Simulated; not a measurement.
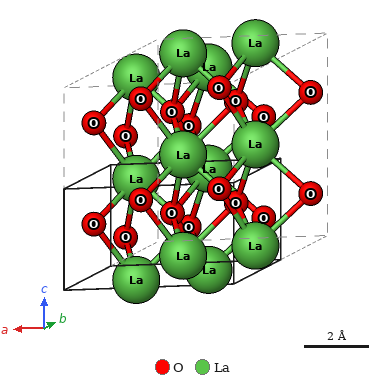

An orthographic ball-and-stick view of the structure, from a general direction. Solid lines give the unit cell, repeated here 1×2×2 times.

La₂O₃, a = 5.54 Å, b = 5.54 Å, c = 3.23 Å, α = 90.00°, β = 90.00°, γ = 120.00°.

Method used: DFT PBE, spin-orbit coupling, plane waves, PAW. It ran with plane-wave cutoff 420 eV, a 4×4×6 grid in reciprocal space, Gaussian smearing of 0.05 eV, no moments seeded, so the run stays non-magnetic, spinor wavefunctions.

What is the electronic character?

A semiconductor at this level, with a gap of 1.70 eV on the k-mesh (the true edges may lie between mesh points, so the gap can be somewhat smaller).

Would the cell expand or shrink if it could?

The computed pressure is 13.8 GPa (compressed: it would expand). The stress isn't hydrostatic: its largest component is 15.1 GPa in size.

The structure comes from a structure as deposited in the Crystallography Open Database. Earlier steps of the study may have refined or changed the cell and positions. The program was used for an electronic-structure calculation on it.

At this level of theory the cell isn't at rest (compressed, at 14 GPa), so its distances can differ from those at equilibrium, the more so the softer the solid.

A run of the PBE single point with spin-orbit coupling behind this (5 atoms in its input) took 73 s of wall time on 8 threads of Arm Neoverse V2, with a peak memory of 1.3 GiB. Command: `dft run input.yaml --threads 8 --pin off --max-ram 15360MiB --backend cpu --events-out ev --progress --plain --runs-dir out`. The host was shared, so the time is rough. The program was a development build.
